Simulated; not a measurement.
Geometry relaxation, with input and output: W2N3 (part 2 of 3)

W2N3 (10 atoms in the cell); DFT PBE+D3(BJ), scalar-relativistic, plane waves, PAW, no spin polarisation; cutoff 420 eV, 12×12×4 k-mesh, Gaussian smearing of 0.1 eV. The structure derives from a Materials Project entry.

Geometry of the input (Å; fractional positions):
```
2.9194  0.0000  0.0000
-1.4597  2.5283  0.0000
0.0000  0.0000  15.8354
W  0.6667  0.3333  0.1572
W  0.3333  0.6667  0.8428
W  0.3333  0.6667  0.6572
W  0.6667  0.3333  0.3428
N  0.6667  0.3333  0.9135
N  0.3333  0.6667  0.0865
N  0.3333  0.6667  0.4135
N  0.6667  0.3333  0.5865
N  0.6667  0.3333  0.7500
N  0.3333  0.6667  0.2500
```

Log, continued:
```
SCF iter   1: F=—  HF=-43847.654664 eV  |F-HF|=—  |Δ(HF+E_count)|=         —  Δρ=4.75e-4  dr2=2.36e-4  ethr=4.04e-7  ⟨swp⟩=2.3  Hψ=13351  notcnv=0
preconditioner: auto → LDOS  [metal: Δε(μ)=0.035 eV  Ē_g=9.347 eV  σ=0.100 eV  W_gap=0.19  n_scr=30 (ndim 8)  ℏωp=25.9 eV  f_vac=0.033  D(μ)=5.07/eV (n_scr^D=56)  β→1.0]
SCF iter   2: F=—  HF=-43847.654657 eV  |F-HF|=—  |Δ(HF+E_count)|=   7.10e-6  Δρ=1.10e-4  dr2=2.65e-5  ethr=2.74e-7  ⟨swp⟩=2.2  Hψ=3896  notcnv=0
SCF iter   3: F=—  HF=-43847.654719 eV  |F-HF|=—  |Δ(HF+E_count)|=   6.19e-5  Δρ=6.37e-5  dr2=4.20e-6  ethr=3.08e-8  ⟨swp⟩=2.0  Hψ=4435  notcnv=0
SCF iter   4: F=—  HF=-43847.654720 eV  |F-HF|=—  |Δ(HF+E_count)|=   1.21e-6  Δρ=1.33e-5  dr2=4.66e-7  ethr=4.88e-9  ⟨swp⟩=2.0  Hψ=4479  notcnv=0
SCF iter   5: F=—  HF=-43847.654720 eV  |F-HF|=—  |Δ(HF+E_count)|=   5.82e-8  Δρ=4.37e-6  dr2=1.87e-8  ethr=5.42e-10  ⟨swp⟩=2.0  Hψ=4234  notcnv=0
SCF iter   6: F=-43847.654720 eV  HF=-43847.654720 eV  |F-HF|=2.04e-10  |Δ(HF+E_count)|=   3.81e-9  Δρ=9.17e-7  dr2=4.19e-10  ethr=1.10e-11  ⟨swp⟩=11.2  Hψ=21419  notcnv=0
SCF 7 converged in 6 iterations: F = -43847.654720 eV  dr2 = 4.19e-10
relax step   7: F+E_penalty+E_count = -43847.65472031 eV  Δ(F+E_penalty+E_count) = -5.137e-4 eV  max|allowed force component| = 8.457e-4 eV/Å  Δτ_max = 0.0033 Å  P = +0.004 GPa  Ω = 111.329 Å³  energy of the carried Pulay correction = +1.796e-2 eV  (6 SCF iters, dr2 threshold 9.44e-9 eV, accepted)
Initial wavefunctions: pseudopotential atomic-orbital guess (no wavefunctions were taken with the density)
iter 1 solved again at ethr=1.52e-7 eV; its pass at ethr=3.10e-3 eV (dr2=1.31e-4 eV) is discarded
SCF iter   1: F=—  HF=-43847.640500 eV  |F-HF|=—  |Δ(HF+E_count)|=         —  Δρ=2.73e-4  dr2=1.30e-5  ethr=1.52e-7  ⟨swp⟩=4.4  Hψ=21355  notcnv=0
preconditioner: auto → LDOS  [metal: Δε(μ)=0.034 eV  Ē_g=9.346 eV  σ=0.100 eV  W_gap=0.19  n_scr=30 (ndim 8)  ℏωp=25.9 eV  f_vac=0.033  D(μ)=5.08/eV (n_scr^D=56)  β→1.0]
SCF iter   2: F=—  HF=-43847.640597 eV  |F-HF|=—  |Δ(HF+E_count)|=   9.66e-5  Δρ=8.08e-5  dr2=6.00e-6  ethr=1.51e-8  ⟨swp⟩=2.8  Hψ=6568  notcnv=0
SCF iter   3: F=—  HF=-43847.640594 eV  |F-HF|=—  |Δ(HF+E_count)|=   2.50e-6  Δρ=2.59e-5  dr2=8.18e-7  ethr=6.98e-9  ⟨swp⟩=2.0  Hψ=4543  notcnv=0
SCF iter   4: F=—  HF=-43847.640594 eV  |F-HF|=—  |Δ(HF+E_count)|=   1.33e-7  Δρ=4.29e-6  dr2=1.56e-8  ethr=9.51e-10  ⟨swp⟩=2.0  Hψ=4488  notcnv=0
SCF iter   5: F=—  HF=-43847.640594 eV  |F-HF|=—  |Δ(HF+E_count)|=  4.51e-10  Δρ=1.37e-6  dr2=3.55e-9  ethr=1.82e-11  ⟨swp⟩=2.0  Hψ=4269  notcnv=0
SCF iter   6: F=—  HF=-43847.640594 eV  |F-HF|=—  |Δ(HF+E_count)|=  3.20e-10  Δρ=2.74e-7  dr2=1.53e-10  ethr=4.13e-12  ⟨swp⟩=2.0  Hψ=3930  notcnv=0
SCF iter   7: F=-43847.640594 eV  HF=-43847.640594 eV  |F-HF|=3.64e-11  |Δ(HF+E_count)|=  3.64e-11  Δρ=4.89e-8  dr2=2.29e-12  ethr=1.00e-12  ⟨swp⟩=10.6  Hψ=17520  notcnv=0
SCF 8 converged in 7 iterations: F = -43847.640594 eV  dr2 = 2.29e-12
relax step   8: F+E_penalty+E_count = -43847.64059428 eV  Δ(F+E_penalty+E_count) = +1.413e-2 eV  max|allowed force component| = 1.784e-3 eV/Å  Δτ_max = 0.0000 Å  P = -0.190 GPa  Ω = 111.329 Å³  stress off target by 2.27e-1 GPa  SCF on the basis re-selected at this cell (its energy is not comparable with the rows above)  (7 SCF iters)
basis re-selected at this cell: Δ(F+E_penalty+E_count) = +1.413e-2 eV, ΔP = -0.193 GPa vs the last step (what re-selecting the basis moved, of the pressure what is left beyond the Pulay correction that the steps carried, after the strain that the cell walked since its last selection, with what the two solves' SCF thresholds leave and, on support functions, any second-order correction that the steps lacked; it is no measure of the basis error at this ecutwfc). This SCF's stress stands 2.27e-1 GPa from its target on what of the cell is left free (relax.cell.stress_tol is 5.00e-2 GPa) and its largest allowed force component is 1.78e-3 eV/Å (relax.f_tol is 5.00e-3 eV/Å): not within both, so this SCF does not close the relaxation
Crystal: 10 atoms, lattice volume = 111.060 Å³
iter 1 solved again at ethr=7.98e-7 eV; its pass at ethr=3.10e-3 eV (dr2=6.86e-4 eV) is discarded
SCF iter   1: F=—  HF=-43847.641671 eV  |F-HF|=—  |Δ(HF+E_count)|=         —  Δρ=7.12e-4  dr2=4.85e-4  ethr=7.98e-7  ⟨swp⟩=2.6  Hψ=13802  notcnv=0
preconditioner: auto → LDOS  [metal: Δε(μ)=0.036 eV  Ē_g=9.352 eV  σ=0.100 eV  W_gap=0.20  n_scr=30 (ndim 8)  ℏωp=25.9 eV  f_vac=0.032  D(μ)=5.04/eV (n_scr^D=54)  β→1.0]
SCF iter   2: F=—  HF=-43847.641649 eV  |F-HF|=—  |Δ(HF+E_count)|=   2.13e-5  Δρ=1.81e-4  dr2=7.18e-5  ethr=5.64e-7  ⟨swp⟩=2.1  Hψ=3905  notcnv=0
SCF iter   3: F=—  HF=-43847.641715 eV  |F-HF|=—  |Δ(HF+E_count)|=   6.61e-5  Δρ=1.27e-4  dr2=1.84e-5  ethr=8.35e-8  ⟨swp⟩=2.0  Hψ=4489  notcnv=0
SCF iter   4: F=—  HF=-43847.641711 eV  |F-HF|=—  |Δ(HF+E_count)|=   4.33e-6  Δρ=2.61e-5  dr2=1.32e-6  ethr=2.14e-8  ⟨swp⟩=2.0  Hψ=4539  notcnv=0
SCF iter   5: F=-43847.641711 eV  HF=-43847.641711 eV  |F-HF|=4.05e-8  |Δ(HF+E_count)|=   1.52e-7  Δρ=6.49e-6  dr2=5.25e-8  ethr=1.50e-10  ⟨swp⟩=11.4  Hψ=25306  notcnv=0
SCF 9 converged in 5 iterations: F = -43847.641711 eV  dr2 = 5.25e-8
relax step   9: F+E_penalty+E_count = -43847.64171091 eV  Δ(F+E_penalty+E_count) = -1.117e-3 eV  max|allowed force component| = 4.538e-4 eV/Å  Δτ_max = 0.0052 Å  P = +0.003 GPa  Ω = 111.060 Å³  energy of the carried Pulay correction = +9.110e-4 eV  (5 SCF iters, dr2 threshold 1.29e-7 eV, accepted)
iter 1 solved again at ethr=1.27e-7 eV; its pass at ethr=3.10e-3 eV (dr2=1.09e-4 eV) is discarded
SCF iter   1: F=—  HF=-43847.640753 eV  |F-HF|=—  |Δ(HF+E_count)|=         —  Δρ=1.60e-5  dr2=5.04e-8  ethr=1.27e-7  ⟨swp⟩=4.7  Hψ=21856  notcnv=0
preconditioner: auto → LDOS  [metal: Δε(μ)=0.036 eV  Ē_g=9.350 eV  σ=0.100 eV  W_gap=0.20  n_scr=30 (ndim 8)  ℏωp=25.9 eV  f_vac=0.032  D(μ)=5.06/eV (n_scr^D=54)  β→1.0]
SCF iter   2: F=—  HF=-43847.640825 eV  |F-HF|=—  |Δ(HF+E_count)|=   7.22e-5  Δρ=4.65e-6  dr2=2.07e-8  ethr=5.86e-11  ⟨swp⟩=3.9  Hψ=7747  notcnv=0
SCF iter   3: F=—  HF=-43847.640825 eV  |F-HF|=—  |Δ(HF+E_count)|=   4.28e-9  Δρ=1.53e-6  dr2=4.79e-9  ethr=2.41e-11  ⟨swp⟩=2.1  Hψ=4601  notcnv=0
SCF iter   4: F=—  HF=-43847.640825 eV  |F-HF|=—  |Δ(HF+E_count)|=  5.46e-10  Δρ=5.04e-7  dr2=2.42e-10  ethr=5.57e-12  ⟨swp⟩=2.0  Hψ=4219  notcnv=0
SCF iter   5: F=-43847.640825 eV  HF=-43847.640825 eV  |F-HF|=3.64e-11  |Δ(HF+E_count)|=  1.46e-11  Δρ=1.56e-7  dr2=3.12e-11  ethr=1.00e-12  ⟨swp⟩=11.9  Hψ=18896  notcnv=0
SCF 10 converged in 5 iterations: F = -43847.640825 eV  dr2 = 3.12e-11
relax step  10: F+E_penalty+E_count = -43847.64082521 eV  Δ(F+E_penalty+E_count) = +8.857e-4 eV  max|allowed force component| = 5.200e-4 eV/Å  Δτ_max = 0.0000 Å  P = -0.004 GPa  Ω = 111.060 Å³  stress off target by 1.92e-2 GPa  SCF on the basis re-selected at this cell (its energy is not comparable with the rows above)  (5 SCF iters)
```

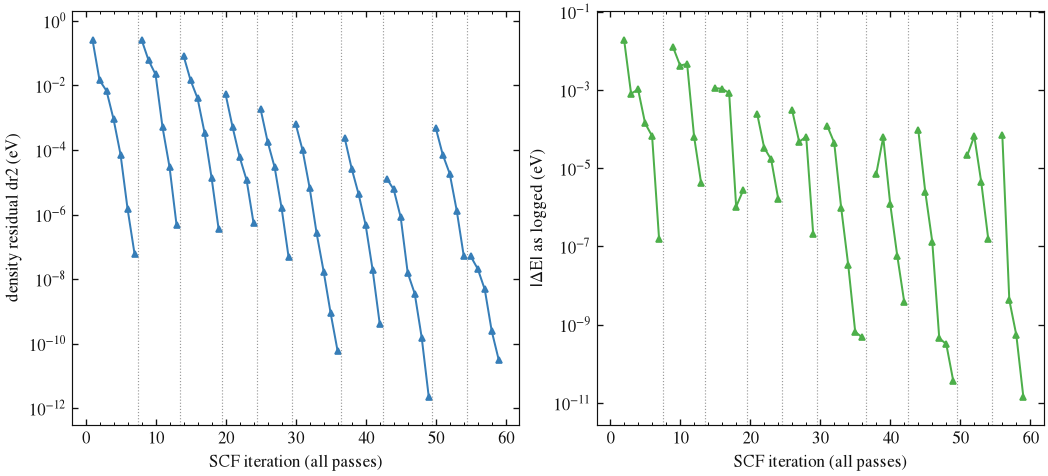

Fig. 1: Convergence of the self-consistent field: density residual dr2 and size of the energy change against the SCF iteration. The dotted lines part the SCF passes of the relaxation: geometry steps, rejected trials and re-solves on a re-selected basis. The 10 passes take 5 to 7 iterations each, 59 in all.

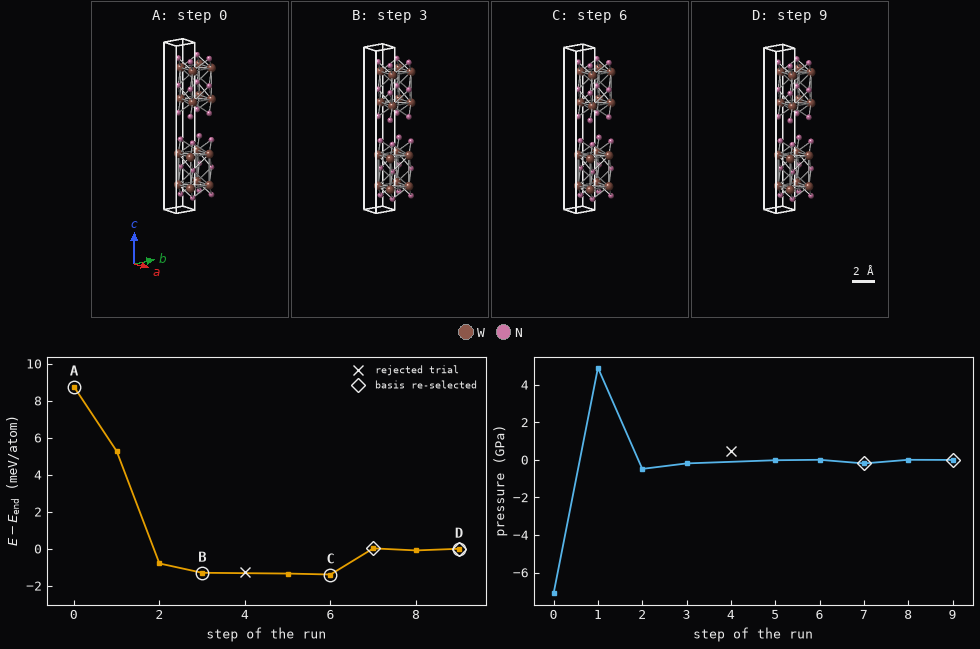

Fig. 2: Frames of the relaxation (ball-and-stick view of the cell of the calculation, repeated 2 × 2 × 1, seen slightly off an axis) above the curves, on which the letters mark them (the first geometry is step 0 here and step 1 in the log).

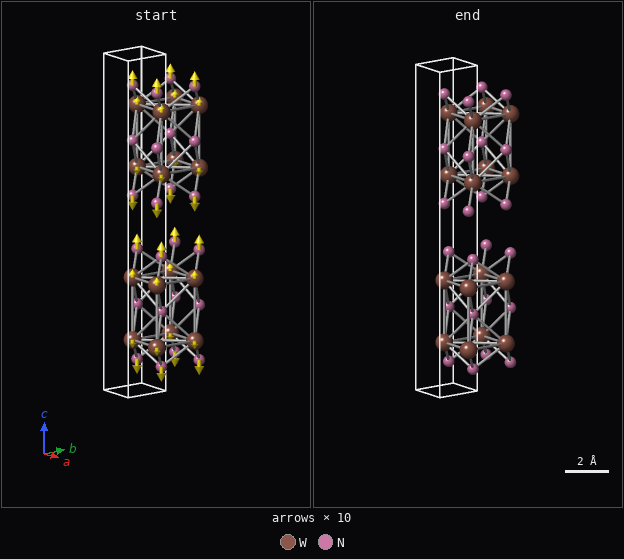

Fig. 3: Before (left) and after (right) the relaxation, at one scale (ball-and-stick view of the cell of the calculation, repeated 2 × 2 × 1, seen slightly off an axis). The yellow arrows give the displacements (without the part carried along by the change of the cell), magnified 10 times. The largest moves relative to the cell, 0.072 Å, are those of N5, N6, N7 and N8. Largest moves by element: N 0.072 Å, W 0.039 Å. The drawn cell changes as follows: a = b 2.919 → 2.895 Å (−0.8 %), c 15.835 → 15.305 Å (−3.4 %); the volume changes by −5.0 %. Among the contacts that change: W1–W1 2.919 → 2.895 Å, W1–W4 2.940 → 2.919 Å, W1–N10 2.237 → 2.219 Å, W1–N6 2.023 → 2.009 Å. The space group stays P6_3/mmc (No. 194). After 7 geometry steps the energy has fallen by 8.9 meV per atom. The largest force component goes from 0.31 to 0.00052 eV/Å. The pressure goes from −7.11 to 0.00 GPa. The line search rejected the trial step at point 4 (counted from 0) and went back. The energy change given includes the shifts at the re-selections in mid-walk, which come without any move. A last SCF at the same geometry on a re-selected plane-wave basis shifts the energy by +0.1 meV per atom. (Atoms are counted from 1 in the order of the input.)

```
basis re-selected at this cell: Δ(F+E_penalty+E_count) = +8.857e-4 eV, ΔP = -0.006 GPa vs the last step (what re-selecting the basis moved, of the pressure what is left beyond the Pulay correction that the steps carried, after the strain that the cell walked since its last selection, with what the two solves' SCF thresholds leave and, on support functions, any second-order correction that the steps lacked; it is no measure of the basis error at this ecutwfc). This SCF's stress stands 1.92e-2 GPa from its target on what of the cell is left free (relax.cell.stress_tol is 5.00e-2 GPa) and its largest allowed force component is 5.20e-4 eV/Å (relax.f_tol is 5.00e-3 eV/Å): within both
SCF converged after 5 iterations
Free energy (F): -43847.640825 eV
Harris-Foulkes:  -43847.640825 eV  (|F-HF|=3.64e-11)
Internal energy: -43847.615545 eV  (E = F + TS)
E sigma→0 (E₀):  -43847.628185 eV
Entropy (-TS):   -0.025281 eV (-2.528 meV/atom)
Fermi energy:    15.894875 eV
--- Per-component energies (eV) ---
  E_band       = -532.449817
  E_kinetic    = 2583.878785
  E_local      = -5532.141419  (includes V_loc(G=0)·N_el)
  E_nonlocal   = 272.606853
  E_hartree    = 2083.731884
  E_xc         = -1428.510817
  E_vxc        = -1413.598642  (∫ρ·V_xc dr)
  E_paw        = -35010.167058  (= ΣΔE_a)
  E_vpaw       = -610.659523  (= ΣTr[D̂ρ^β])
  E_aug_tail   = 0.000231  (compensation charges beyond the density's cutoff)
  E_ewald      = -6813.604144
  E_disp       = -3.409859  (pairwise vdW)
  E_smearing   = -0.025281  (= −TS)
  E_closure    = -0.000000  (closes the sum)
  Σ components = -43847.640825   (vs F -43847.640825, Δ=0.00e0)
--- Forces (eV/Å), atoms counted from 1 ---
  atom   1  W     -0.00000000     0.00000000    -0.00031840
  atom   2  W      0.00000000    -0.00000000     0.00031840
  atom   3  W      0.00000000    -0.00000000    -0.00031840
  atom   4  W     -0.00000000     0.00000000     0.00031840
  atom   5  N      0.00000000    -0.00000000     0.00052001
  atom   6  N     -0.00000000     0.00000000    -0.00052001
  atom   7  N     -0.00000000     0.00000000     0.00052001
  atom   8  N      0.00000000    -0.00000000    -0.00052001
  atom   9  N      0.00000000     0.00000000     0.00000000
  atom  10  N     -0.00000000     0.00000000     0.00000000
  max |Σ_I F_I| component: 2.96e-16 eV/Å
--- Stress (GPa, compression-positive) ---
        0.004023      -0.000000       0.000000
       -0.000000       0.004023       0.000000
        0.000000       0.000000      -0.019190
  P = ⅓ Tr σ = -0.0037 GPa (-0.037 kbar)
--- Band table (eV; the first three rows and the last of 57) ---
  k-point 0: bands = ["-58.9947", "-58.9947", "-58.9801", "-58.9801", "-23.5353", "-23.5344", "-23.2326", "-23.2316", "-22.8892", "-22.8892", "-22.8891", "-22.8891", "-22.8643", "-22.8643", "-22.8642", "-22.8642", "-1.8844", "-1.8358", "0.2359", "0.5183", "1.4775", "1.7875", "7.8218", "8.4780", "9.4068", "10.3746", "10.8163", "10.8163", "10.8250", "10.8250", "11.5468", "11.5468", "11.5800", "11.5800", "12.3613", "12.3613", "12.3983", "12.3983", "13.0793", "13.9730", "16.2433", "16.3292", "16.3292", "16.3746", "16.3746", "17.4958", "17.8584", "18.7545", "18.8260", "18.8260", "18.8317", "18.8317", "19.1760"]
  k-point 1: bands = ["-58.9947", "-58.9947", "-58.9801", "-58.9801", "-23.5352", "-23.5346", "-23.2324", "-23.2318", "-22.8892", "-22.8892", "-22.8891", "-22.8891", "-22.8643", "-22.8643", "-22.8643", "-22.8643", "-1.8776", "-1.8433", "0.2710", "0.4681", "1.5316", "1.7483", "7.8902", "8.3303", "9.5903", "10.2475", "10.8176", "10.8176", "10.8237", "10.8237", "11.5516", "11.5516", "11.5751", "11.5751", "12.3668", "12.3668", "12.3929", "12.3929", "13.2069", "13.8286", "16.3358", "16.3358", "16.3679", "16.3679", "16.4016", "17.2014", "18.1056", "18.6519", "18.8270", "18.8270", "18.8310", "18.8310", "19.2163"]
```

Cost: a run of the PBE+D3(BJ) cell relaxation behind this (10 atoms in its input) took 6.7 min of wall time on 2 threads of Intel Xeon at 2.5 GHz (Skylake/Cascade Lake), with a peak memory of 0.61 GiB. Launch command: `dft run input.yaml --threads 2 --pin off --max-ram 5120MiB --backend cpu --events-out ev --progress --plain --runs-dir out`. The host was shared with other jobs. The program was a development build.
